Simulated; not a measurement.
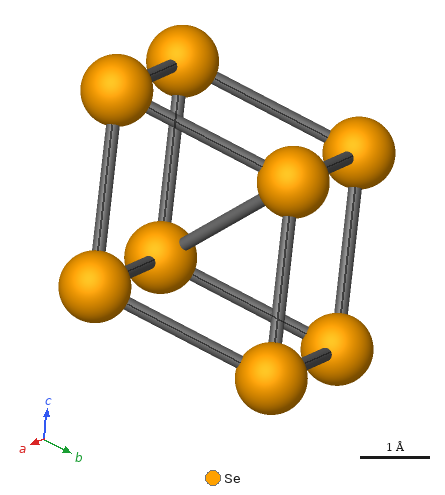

Ball-and-stick representation of a periodic structure, projected slightly off an axis. The box is the simulation cell; atoms on or close to its faces, edges and corners are drawn wherever they repeat.

Input deck:
```yaml
crystal:
  lattice:
    - [-1.6876616454, 1.6876616454, 1.6876616454]
    - [1.6876616454, -1.6876616454, 1.6876616454]
    - [1.6876616454, 1.6876616454, -1.6876616454]
  atoms:
    - { symbol: Se, position: [0.0, 0.0, 0.0] }
basis:
  ecutwfc: 420
kpoints:
  mp_grid: { grid: [18, 18, 18] }
  band_path:
    path:
      - [[0.0, 0.0, 0.0], [0.5, -0.5, 0.5], [0.0, 0.0, 0.5], [0.0, 0.0, 0.0], [0.25, 0.25, 0.25], [0.5, -0.5, 0.5]]
      - [[0.25, 0.25, 0.25], [0.0, 0.0, 0.5]]
    npoints: 14
hamiltonian:
  xc: pbesol
scf:
  occupations: { method: gaussian, width: 0.1 }
  n_extra_bands: 6
output:
  forces: true
  stress: true
  eigenvalues: true
  populations: true
  dos: { projected: true, de: 0.02, nscf_kmesh: { grid: [27, 27, 27] } }
  bader: true
  write_density: true
  write_potential: true
  elf: true
  volumetric_format: npy
```
Run as:
```sh
dft run input.yaml --threads 1 --pin off --max-ram 2560MiB --backend cpu --events-out ev --progress --plain --runs-dir out
```

Theory: DFT PBEsol, scalar-relativistic, plane waves, PAW. Numerical settings: a 420 eV plane-wave basis, Brillouin-zone sampling on an 18×18×18 mesh, Gaussian smearing of 0.1 eV, no spin polarisation.

### How large a gap does the method give, if there is one?

No gap: in this calculation bands cross the Fermi level.

### State the hydrostatic pressure.

The computed pressure is 0.0 GPa, close to zero.

The starting point was a structure listed in the Materials Project. Earlier steps of the study may have refined or changed the cell and positions. It was the input of a calculation with the program.

Timing: the PBEsol single point behind this took 31 s (wall time) on one thread of AMD EPYC (Zen 3), with a peak memory of 0.37 GiB. The host was shared with other jobs. The program was a development build.
